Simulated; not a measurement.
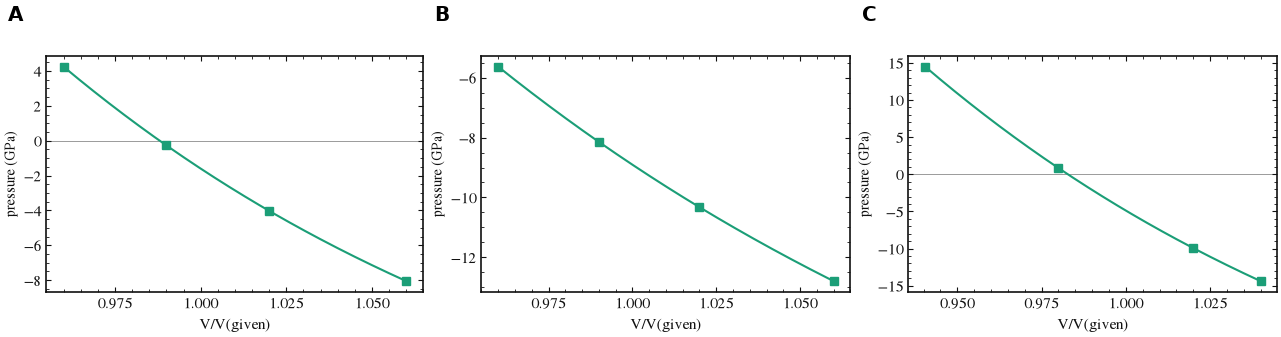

Each panel shows the pressure against V/V(given) for one of these solids: Hf, Im-3m (No. 229), 23.5 Å³/atom; LiPt, P-6m2 (No. 187), 13.6 Å³/atom; Rh, Fm-3m (No. 225), 13.8 Å³/atom.

Calculation: periodic Kohn-Sham DFT of a crystal at fixed atoms, scaled to the stated factor times the given cell; pressure positive in compression, energy less spherical unpolarised free atoms. Level: PBEsol.

Question: Which panel belongs to which solid?

Answer: A is LiPt (pressure from −8.1 GPa to 4.2 GPa); B is Hf (pressure from −12.797 GPa to −5.632 GPa); C is Rh (pressure from −14.4 GPa to 14.5 GPa).

For Hf, limits of the calculation: PAW files made with PBE; no spin-orbit coupling on heavy atoms; the volumes run don't bracket the minimum of the energy, so any equilibrium value is extrapolated.

For LiPt, limits of the calculation: PAW files made with PBE; field gradient without spin-orbit coupling on heavy atoms; no gap: field gradients move with the k mesh; no spin-orbit coupling on heavy atoms; the atomic fractions, and in a volume scan the shape, are frozen while scaling, which makes layered, chain and framework solids too stiff.

For Rh, limits of the calculation: PAW files made with PBE.

Timing: 12 timed runs behind this took 2.9 to 11 s of wall time each (median 5.1 s), on one thread of Arm Neoverse V1 or Arm Neoverse V2. Launch command: `dft run input.yaml --threads 1 --pin off --max-ram 3072MiB --backend cpu --events-out ev --progress --plain --runs-dir out`. The hosts were shared, and the program was a development build.
